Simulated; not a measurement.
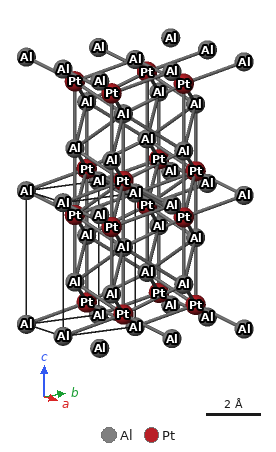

A crystal of Al₃Pt₂ (a generated structure, set up in P-3m1) (coarse preliminary run), before the relaxation. The picture is a ball-and-stick view of the cell of the calculation, repeated 2 × 2 × 2 with one cell outlined, seen slightly off an axis.

Case: Ni → Pt on all its sites, cell and atoms relaxed.

Theory: DFT PBEsol, scalar-relativistic, plane waves, PAW.

Input file:
```yaml
crystal:
  lattice:
    - [4.1072331961, 0.0, 0.0]
    - [-2.0536165981, 3.5569682871, 0.0]
    - [0.0, 0.0, 4.9858251647]
  atoms:
    - { symbol: Al, position: [0.0, 0.0, 0.0] }
    - { symbol: Al, position: [0.3333333333, 0.6666666667, 0.6477829055] }
    - { symbol: Al, position: [0.6666666667, 0.3333333333, 0.3522170945] }
    - { symbol: Pt, position: [0.3333333333, 0.6666666667, 0.1455709069] }
    - { symbol: Pt, position: [0.6666666667, 0.3333333333, 0.8544290931] }
basis:
  ecutwfc: 420
kpoints:
  mp_grid: { grid: [6, 6, 4] }
hamiltonian:
  xc: pbesol
scf:
  occupations: { method: gaussian, width: 0.1 }
output:
  forces: true
  stress: true
  eigenvalues: true
relax:
  adjacent_minimum: "off"
  f_tol: 0.05
  max_steps: 60
  cell: { stress_tol: 0.5 }
```

Launched with:
```bash
dft run input.yaml --threads 1 --pin off --max-ram 2560MiB --backend cpu --events-out ev --progress --plain --runs-dir out
```

> What does the optimiser find from here?

The largest moves relative to the cell, 0.097 Å, are those of Pt4 and Pt5. Pt4 goes along +c. Largest moves by element: Pt 0.097 Å, Al 0.006 Å. The drawn cell changes as follows: a = b 4.107 → 4.211 Å (+2.5 %), c 4.986 → 5.168 Å (+3.7 %); the volume changes by +9.0 %. Near-neighbour distances that change, for instance: Al2–Pt4 2.482 → 2.676 Å, Pt4–Pt5 2.780 → 2.966 Å, Al1–Pt4 2.480 → 2.576 Å, Al2–Al3 2.792 → 2.865 Å. Among the angles between lasting bonds that change: Pt4–Al1–Pt5 68.2° → 70.3°, Pt4–Al1–Pt4 111.8° → 109.7°. The space group stays P-3m1 (No. 164). The energy falls by 108 meV per atom in 4 accepted moves (5 points after the start). The largest force component goes from 2.2 to 0.007 eV/Å. Pressure: 19.27 GPa at the start and 0.07 GPa at the end. The SCF was repeated once at an unchanged geometry on a basis and grid sized afresh for the cell, which shifted the energy by 0.7 meV per atom at most.

The end point in the same view:

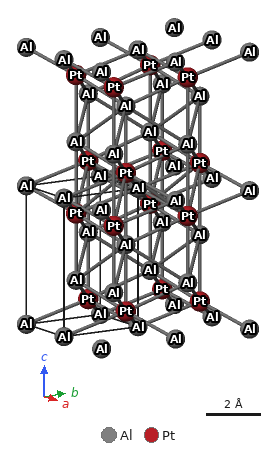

The PBEsol cell relaxation behind this (5 atoms in its input) took 12 s of wall time on one thread of AMD EPYC 7R43 (Zen 3), with a peak memory of 0.42 GiB. The host was shared, so the time is rough. The program was a development build.
